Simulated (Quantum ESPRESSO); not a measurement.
ZrO$_{2}$: band-structure run (part 1 of 2)

ZrO$_{2}$ (Fm-3m, 3 atoms in the cell), computed with Kohn-Sham DFT of a periodic cell, PBE, spin-orbit coupling, PseudoDojo 0.4 FR PBE standard, no spin polarisation (Quantum ESPRESSO 7.5).

The structure derives from a Materials Project entry.

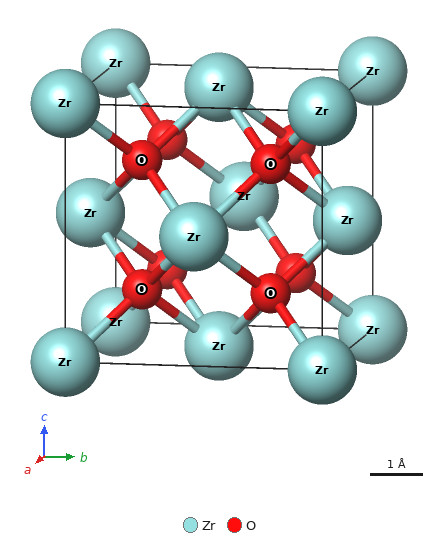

The structure as given in the input (ball-and-stick view of the cell 4 times as large as that of the calculation, set on its symmetry axes, seen slightly off an axis).

### Input
```
&CONTROL
  calculation = 'scf'
  prefix = 'pwscf'
  outdir = './tmp'
  pseudo_dir = './pseudo'
  tprnfor = .true.
  tstress = .true.
  disk_io = 'low'
/
&SYSTEM
  ibrav = 0
  nat = 3
  ntyp = 2
  ecutwfc = 84
  nbnd = 38
  occupations = 'smearing'
  smearing = 'fd'
  degauss = 0.00367493
  noncolin = .true.
  lspinorb = .true.
/
&ELECTRONS
  conv_thr = 6d-10
  electron_maxstep = 120
  mixing_beta = 0.5
/
ATOMIC_SPECIES
Zr    91.2240 Zr.upf
O     15.9990 O.upf
CELL_PARAMETERS angstrom
   0.0000000000    2.5450727058    2.5450727058
   2.5450727058    0.0000000000    2.5450727058
   2.5450727058    2.5450727058    0.0000000000
ATOMIC_POSITIONS angstrom
Zr     0.0000000000    0.0000000000    0.0000000000
O      3.8176090587    3.8176090587    3.8176090587
O      1.2725363529    1.2725363529    1.2725363529
K_POINTS automatic
9 9 9 0 0 0
```

### File bands.in
```
&CONTROL
  calculation = 'bands'
  prefix = 'pwscf'
  outdir = './tmp'
  pseudo_dir = './pseudo'
  disk_io = 'low'
  verbosity = 'high'
/
&SYSTEM
  ibrav = 0
  nat = 3
  ntyp = 2
  ecutwfc = 84
  nbnd = 38
  occupations = 'smearing'
  smearing = 'fd'
  degauss = 0.00367493
  noncolin = .true.
  lspinorb = .true.
/
&ELECTRONS
  conv_thr = 1d-08
  electron_maxstep = 120
  mixing_beta = 0.5
  diago_full_acc = .true.
/
ATOMIC_SPECIES
Zr    91.2240 Zr.upf
O     15.9990 O.upf
CELL_PARAMETERS angstrom
   0.0000000000    2.5450727058    2.5450727058
   2.5450727058    0.0000000000    2.5450727058
   2.5450727058    2.5450727058    0.0000000000
ATOMIC_POSITIONS angstrom
Zr     0.0000000000    0.0000000000    0.0000000000
O      3.8176090587    3.8176090587    3.8176090587
O      1.2725363529    1.2725363529    1.2725363529
K_POINTS crystal
60
 0.0000000000  0.0000000000  0.0000000000 1
 0.0625000000  0.0000000000  0.0625000000 1
 0.1250000000  0.0000000000  0.1250000000 1
 0.1875000000  0.0000000000  0.1875000000 1
 0.2500000000  0.0000000000  0.2500000000 1
 0.3125000000  0.0000000000  0.3125000000 1
 0.3750000000  0.0000000000  0.3750000000 1
 0.4375000000  0.0000000000  0.4375000000 1
 0.5000000000  0.0000000000  0.5000000000 1
 0.5000000000  0.0625000000  0.5625000000 1
 0.5000000000  0.1250000000  0.6250000000 1
 0.5000000000  0.1875000000  0.6875000000 1
 0.5000000000  0.2500000000  0.7500000000 1
 0.4375000000  0.3125000000  0.7500000000 1
 0.3750000000  0.3750000000  0.7500000000 1
 0.3375000000  0.3375000000  0.6750000000 1
 0.3000000000  0.3000000000  0.6000000000 1
 0.2625000000  0.2625000000  0.5250000000 1
 0.2250000000  0.2250000000  0.4500000000 1
 0.1875000000  0.1875000000  0.3750000000 1
 0.1500000000  0.1500000000  0.3000000000 1
 0.1125000000  0.1125000000  0.2250000000 1
 0.0750000000  0.0750000000  0.1500000000 1
 0.0375000000  0.0375000000  0.0750000000 1
 0.0000000000  0.0000000000  0.0000000000 1
 0.0625000000  0.0625000000  0.0625000000 1
 0.1250000000  0.1250000000  0.1250000000 1
 0.1875000000  0.1875000000  0.1875000000 1
 0.2500000000  0.2500000000  0.2500000000 1
 0.3125000000  0.3125000000  0.3125000000 1
 0.3750000000  0.3750000000  0.3750000000 1
 0.4375000000  0.4375000000  0.4375000000 1
 0.5000000000  0.5000000000  0.5000000000 1
 0.5250000000  0.4500000000  0.5250000000 1
 0.5500000000  0.4000000000  0.5500000000 1
 0.5750000000  0.3500000000  0.5750000000 1
 0.6000000000  0.3000000000  0.6000000000 1
 0.6250000000  0.2500000000  0.6250000000 1
 0.5833333333  0.2500000000  0.6666666667 1
 0.5416666667  0.2500000000  0.7083333333 1
 0.5000000000  0.2500000000  0.7500000000 1
 0.5000000000  0.2857142857  0.7142857143 1
 0.5000000000  0.3214285714  0.6785714286 1
 0.5000000000  0.3571428571  0.6428571429 1
 0.5000000000  0.3928571429  0.6071428571 1
 0.5000000000  0.4285714286  0.5714285714 1
 0.5000000000  0.4642857143  0.5357142857 1
 0.5000000000  0.5000000000  0.5000000000 1
 0.4821428571  0.4821428571  0.5357142857 1
 0.4642857143  0.4642857143  0.5714285714 1
 0.4464285714  0.4464285714  0.6071428571 1
 0.4285714286  0.4285714286  0.6428571429 1
 0.4107142857  0.4107142857  0.6785714286 1
 0.3928571429  0.3928571429  0.7142857143 1
 0.3750000000  0.3750000000  0.7500000000 1
 0.6250000000  0.2500000000  0.6250000000 1
 0.5937500000  0.1875000000  0.5937500000 1
 0.5625000000  0.1250000000  0.5625000000 1
 0.5312500000  0.0625000000  0.5312500000 1
 0.5000000000  0.0000000000  0.5000000000 1
```

Launch command:
```bash
OMP_NUM_THREADS=1 pw.x -in pw.in > pw.out
OMP_NUM_THREADS=1 pw.x -in bands.in > bands.out
```

### What the program printed
```
This program is part of the open-source Quantum ESPRESSO suite
     for quantum simulation of materials; please cite
         "P. Giannozzi et al., J. Phys.:Condens. Matter 21 395502 (2009);
         "P. Giannozzi et al., J. Phys.:Condens. Matter 29 465901 (2017);
         "P. Giannozzi et al., J. Chem. Phys. 152 154105 (2020);
          URL
     in publications or presentations arising from this work. More details at

     Message from routine setup:
     using ibrav=0 with symmetry is DISCOURAGED, use correct ibrav instead

     G-vector sticks info
     --------------------
     sticks:   dense  smooth     PW     G-vecs:    dense   smooth      PW
     Sum        1069    1069    313                23169    23169    3719

     Using Slab Decomposition

     bravais-lattice index     =            0
     lattice parameter (alat)  =       6.8016  a.u.
     unit-cell volume          =     222.4985 (a.u.)^3
     number of atoms/cell      =            3
     number of atomic types    =            2
     number of electrons       =        24.00
     number of Kohn-Sham states=           38
     kinetic-energy cutoff     =      84.0000  Ry
     charge density cutoff     =     336.0000  Ry
     scf convergence threshold =      6.0E-10
     mixing beta               =       0.5000
     number of iterations used =            8  plain     mixing
     Exchange-correlation= PBE
                           (   1   4   3   4   0   0   0)
     Non magnetic calculation with spin-orbit

     celldm(1)=   6.801647  celldm(2)=   0.000000  celldm(3)=   0.000000
     celldm(4)=   0.000000  celldm(5)=   0.000000  celldm(6)=   0.000000

     crystal axes: (cart. coord. in units of alat)
               a(1) = (   0.000000   0.707107   0.707107 )
               a(2) = (   0.707107   0.000000   0.707107 )
               a(3) = (   0.707107   0.707107   0.000000 )

     reciprocal axes: (cart. coord. in units 2 pi/alat)
               b(1) = ( -0.707107  0.707107  0.707107 )
               b(2) = (  0.707107 -0.707107  0.707107 )
               b(3) = (  0.707107  0.707107 -0.707107 )

     PseudoPot. # 1 for Zr read from file:
     Zr.upf
     Pseudo is Norm-conserving + core correction, Zval = 12.0
     Generated using ONCVPSP code by D. R. Hamann
     Using radial grid of 1622 points, 10 beta functions with:
                l(1) =   0
                l(2) =   0
                l(3) =   1
                l(4) =   1
                l(5) =   1
                l(6) =   1
                l(7) =   2
                l(8) =   2
                l(9) =   2
               l(10) =   2

     PseudoPot. # 2 for O  read from file:
     O.upf
     Pseudo is Norm-conserving + core correction, Zval =  6.0
     Generated using ONCVPSP code by D. R. Hamann
     Using radial grid of  936 points,  8 beta functions with:
                l(1) =   0
                l(2) =   0
                l(3) =   1
                l(4) =   1
                l(5) =   1
                l(6) =   1
                l(7) =   2
                l(8) =   2

     atomic species   valence    mass     pseudopotential
     Zr               12.00    91.22400     Zr( 1.00)
     O                 6.00    15.99900     O ( 1.00)

     48 Sym. Ops., with inversion, found

   Cartesian axes

     site n.     atom                  positions (alat units)
         1        Zr     tau(   1) = (   0.0000000   0.0000000   0.0000000  )
         2        O      tau(   2) = (   1.0606602   1.0606602   1.0606602  )
         3        O      tau(   3) = (   0.3535534   0.3535534   0.3535534  )

     number of k points=    35  Fermi-Dirac smearing, width (Ry)=  0.0037
                       cart. coord. in units 2pi/alat
        k(    1) = (   0.0000000   0.0000000   0.0000000), wk =   0.0013717
        k(    2) = (   0.0785674   0.0785674  -0.0785674), wk =   0.0109739
        k(    3) = (   0.1571348   0.1571348  -0.1571348), wk =   0.0109739
        k(    4) = (   0.2357023   0.2357023  -0.2357023), wk =   0.0109739
        k(    5) = (   0.3142697   0.3142697  -0.3142697), wk =   0.0109739
        k(    6) = (   0.1571348   0.0000000  -0.0000000), wk =   0.0082305
        k(    7) = (   0.2357023   0.0785674  -0.0785674), wk =   0.0329218
        k(    8) = (   0.3142697   0.1571348  -0.1571348), wk =   0.0329218
        k(    9) = (   0.3928371   0.2357023  -0.2357023), wk =   0.0329218
        k(   10) = (  -0.2357023  -0.3928371   0.3928371), wk =   0.0329218
        k(   11) = (  -0.1571348  -0.3142697   0.3142697), wk =   0.0329218
        k(   12) = (  -0.0785674  -0.2357023   0.2357023), wk =   0.0329218
        k(   13) = (  -0.0000000  -0.1571348   0.1571348), wk =   0.0164609
        k(   14) = (   0.3142697   0.0000000  -0.0000000), wk =   0.0082305
        k(   15) = (   0.3928371   0.0785674  -0.0785674), wk =   0.0329218
        k(   16) = (   0.4714045   0.1571348  -0.1571348), wk =   0.0329218
        k(   17) = (  -0.1571348  -0.4714045   0.4714045), wk =   0.0329218
        k(   18) = (  -0.0785674  -0.3928371   0.3928371), wk =   0.0329218
        k(   19) = (  -0.0000000  -0.3142697   0.3142697), wk =   0.0164609
        k(   20) = (   0.4714045   0.0000000  -0.0000000), wk =   0.0082305
        k(   21) = (   0.5499719   0.0785674  -0.0785674), wk =   0.0329218
        k(   22) = (  -0.0785674  -0.5499719   0.5499719), wk =   0.0329218
        k(   23) = (  -0.0000000  -0.4714045   0.4714045), wk =   0.0164609
        k(   24) = (   0.6285394   0.0000000  -0.0000000), wk =   0.0082305
        k(   25) = (  -0.0000000  -0.6285394   0.6285394), wk =   0.0164609
        k(   26) = (   0.3142697   0.1571348  -0.0000000), wk =   0.0329218
        k(   27) = (   0.3928371   0.2357023  -0.0785674), wk =   0.0658436
        k(   28) = (  -0.2357023  -0.3928371   0.5499719), wk =   0.0658436
        k(   29) = (   0.4714045   0.1571348  -0.0000000), wk =   0.0329218
        k(   30) = (  -0.1571348  -0.4714045   0.6285394), wk =   0.0658436
        k(   31) = (  -0.0785674  -0.3928371   0.5499719), wk =   0.0658436
        k(   32) = (   0.0000000  -0.3142697   0.4714045), wk =   0.0329218
        k(   33) = (  -0.0785674  -0.5499719   0.7071068), wk =   0.0329218
        k(   34) = (  -0.0000000  -0.4714045   0.6285394), wk =   0.0329218
        k(   35) = (  -0.0785674  -0.3928371   0.7071068), wk =   0.0329218

     Dense  grid:    23169 G-vectors     FFT dimensions: (  40,  40,  40)

     Initial potential from superposition of free atoms

     starting charge      23.9976, renormalised to      24.0000
     Starting wfcs are   36 randomized atomic wfcs +    2 random wfcs

     Self-consistent Calculation

     iteration #  1     ecut=    84.00 Ry     beta= 0.50
     Davidson diagonalization with overlap
     ethr =  1.00E-02,  avg # of iterations =  4.7

     total energy              =    -167.42514894 Ry
     estimated scf accuracy    <       1.10734194 Ry

     iteration #  2     ecut=    84.00 Ry     beta= 0.50
     Davidson diagonalization with overlap
     ethr =  4.61E-03,  avg # of iterations =  2.0

     total energy              =    -167.71556480 Ry
     estimated scf accuracy    <       0.44423533 Ry

     iteration #  3     ecut=    84.00 Ry     beta= 0.50
     Davidson diagonalization with overlap
     ethr =  1.85E-03,  avg # of iterations =  1.8

     total energy              =    -167.80639230 Ry
     estimated scf accuracy    <       0.01428740 Ry

     iteration #  4     ecut=    84.00 Ry     beta= 0.50
     Davidson diagonalization with overlap
     ethr =  5.95E-05,  avg # of iterations =  2.7

     total energy              =    -167.80953066 Ry
     estimated scf accuracy    <       0.00155305 Ry

     iteration #  5     ecut=    84.00 Ry     beta= 0.50
     Davidson diagonalization with overlap
     ethr =  6.47E-06,  avg # of iterations =  2.5

     total energy              =    -167.80951632 Ry
     estimated scf accuracy    <       0.00025527 Ry

     iteration #  6     ecut=    84.00 Ry     beta= 0.50
     Davidson diagonalization with overlap
     ethr =  1.06E-06,  avg # of iterations =  2.0

     total energy              =    -167.80959242 Ry
     estimated scf accuracy    <       0.00002502 Ry

     iteration #  7     ecut=    84.00 Ry     beta= 0.50
     Davidson diagonalization with overlap
     ethr =  1.04E-07,  avg # of iterations =  1.0

     total energy              =    -167.80958140 Ry
     estimated scf accuracy    <       0.00001927 Ry

     iteration #  8     ecut=    84.00 Ry     beta= 0.50
     Davidson diagonalization with overlap
     ethr =  8.03E-08,  avg # of iterations =  2.0

     total energy              =    -167.80958658 Ry
     estimated scf accuracy    <       0.00000116 Ry

     iteration #  9     ecut=    84.00 Ry     beta= 0.50
     Davidson diagonalization with overlap
     ethr =  4.84E-09,  avg # of iterations =  1.0

     total energy              =    -167.80958658 Ry
     estimated scf accuracy    <       0.00000024 Ry

     iteration # 10     ecut=    84.00 Ry     beta= 0.50
     Davidson diagonalization with overlap
     ethr =  9.88E-10,  avg # of iterations =  1.3

     total energy              =    -167.80958659 Ry
     estimated scf accuracy    <       0.00000002 Ry

     iteration # 11     ecut=    84.00 Ry     beta= 0.50
     Davidson diagonalization with overlap
     ethr =  8.81E-11,  avg # of iterations =  2.0

     total energy              =    -167.80958660 Ry
     estimated scf accuracy    <          3.6E-09 Ry

     iteration # 12     ecut=    84.00 Ry     beta= 0.50
     Davidson diagonalization with overlap
     ethr =  1.51E-11,  avg # of iterations =  1.0

     total energy              =    -167.80958660 Ry
     estimated scf accuracy    <          1.0E-09 Ry

     iteration # 13     ecut=    84.00 Ry     beta= 0.50
     Davidson diagonalization with overlap
     ethr =  4.33E-12,  avg # of iterations =  1.3

     End of self-consistent calculation

          k = 0.0000 0.0000 0.0000 (  2891 PWs)   bands (ev):

   -35.8384 -35.8384 -14.8888 -14.8888 -13.1037 -13.1037 -13.1037 -13.1037
    -5.9092  -5.9092  -3.3406  -3.3406   7.0019   7.0019   7.0053   7.0053
     7.0053   7.0053  11.6440  11.6440  11.7158  11.7158  11.7158  11.7158
    15.5904  15.5904  15.5904  15.5904  18.8351  18.8351  21.5501  21.5501
    21.5501  21.5501  21.6427  21.6427  26.4444  26.4444

          k = 0.0786 0.0786-0.0786 (  2848 PWs)   bands (ev):

   -35.8330 -35.8330 -14.9178 -14.9178 -13.1721 -13.1721 -13.1125 -13.1125
    -5.7346  -5.7346  -3.4674  -3.4674   7.1224   7.1224   7.1255   7.1255
     7.3394   7.3394  11.3804  11.3804  11.4580  11.4580  11.4898  11.4898
    15.8175  15.8175  15.8270  15.8270  19.2240  19.2240  21.1451  21.1451
    21.3678  21.3678  21.4385  21.4385  26.3516  26.3516

          k = 0.1571 0.1571-0.1571 (  2884 PWs)   bands (ev):

   -35.8192 -35.8192 -14.9947 -14.9947 -13.3288 -13.3288 -13.1349 -13.1349
    -5.3273  -5.3273  -3.7254  -3.7254   7.4302   7.4302   7.4338   7.4338
     8.1710   8.1710  10.7581  10.7581  11.0038  11.0038  11.0542  11.0542
    16.1977  16.1977  16.2295  16.2295  19.2512  19.2512  20.9833  20.9833
    21.0516  21.0516  21.1355  21.1355  25.7529  25.7529

          k = 0.2357 0.2357-0.2357 (  2899 PWs)   bands (ev):

   -35.8035 -35.8035 -15.0879 -15.0879 -13.4819 -13.4819 -13.1601 -13.1601
    -5.0023  -5.0023  -3.8345  -3.8345   7.7793   7.7793   7.7798   7.7798
     9.0800   9.0800  10.1564  10.1564  10.6700  10.6700  10.7385  10.7385
    16.3218  16.3218  16.3748  16.3748  18.5549  18.5549  20.7042  20.7042
    20.8001  20.8001  21.6817  21.6817  25.5123  25.5123

          k = 0.3143 0.3143-0.3143 (  2902 PWs)   bands (ev):

   -35.7932 -35.7932 -15.1519 -15.1519 -13.5697 -13.5697 -13.1765 -13.1765
    -4.9441  -4.9441  -3.7255  -3.7255   7.9863   7.9863   7.9936   7.9936
     9.6331   9.6331   9.8021   9.8021  10.5516  10.5516  10.6377  10.6377
    16.2224  16.2224  16.2823  16.2823  18.3291  18.3291  20.6285  20.6285
    20.7352  20.7352  21.3939  21.3939  26.0729  26.0729

          k = 0.1571 0.0000-0.0000 (  2850 PWs)   bands (ev):
```

Run time: the PBE band structure with spin-orbit coupling behind this (3 atoms in its input) took 2.2 min (wall time) on one thread of Intel Xeon 6975P-C (Granite Rapids). The host was shared, so the time is rough.
